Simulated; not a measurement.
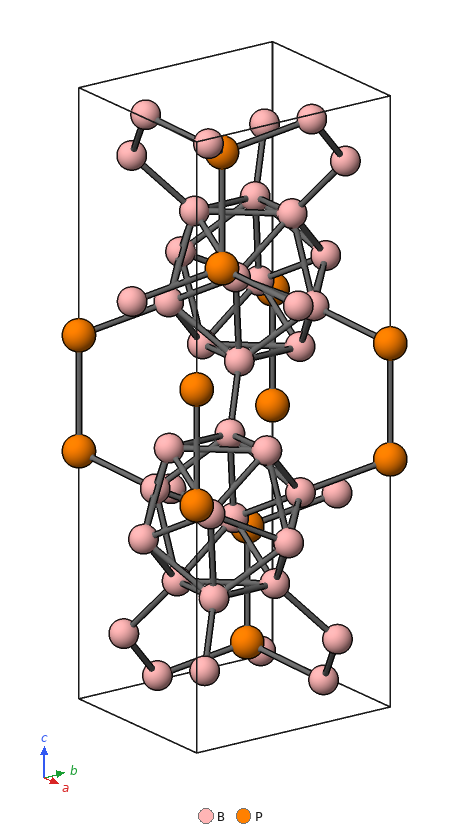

Ball-and-stick drawing of the structure, looking slightly off an axis. Atoms at the boundary of the conventional unit cell (the box) are drawn once for each face, edge or corner they touch.

Lattice: a = 5.98 Å, b = 5.98 Å, c = 11.83 Å, α = 90.00°, β = 90.00°, γ = 120.00°.

Pairs joined by sticks: B–B up to 1.95 Å, B–P up to 2.22 Å, P–P up to 2.48 Å (cut-off distances).

The composition is B6P.

Question: What kind of lattice is this?

Answer: Rhombohedral (trigonal R) lattice; the crystal system is trigonal.

Question: Describe the environment of the P atoms.

Answer: Three B and one P in a distorted tetrahedral arrangement (about 1.9 Å to B, 2.2 Å to P).

Question: Is the bonded network molecular, chain-like, layered or three-dimensional?

Answer: The bonds build a three-dimensional framework.

Origin of the cell: a structure listed in the Materials Project. Earlier steps of the study, as a rule a relaxation of our own, may have changed the cell and positions, so they can lie some per cent off the listed ones. An electronic-structure calculation with the program was run on it.

Run time: the run behind this (14 atoms in its input, 3 SCF iterations) took 7.7 s of wall time on 4 threads of Intel Xeon at 2.7 GHz, with a peak memory of 0.78 GiB. Launch command: `dft run input.yaml --threads 4 --pin off --max-ram 10240MiB --backend cpu --events-out ev --progress --plain --runs-dir out`. The host was shared, and the program was a development build.
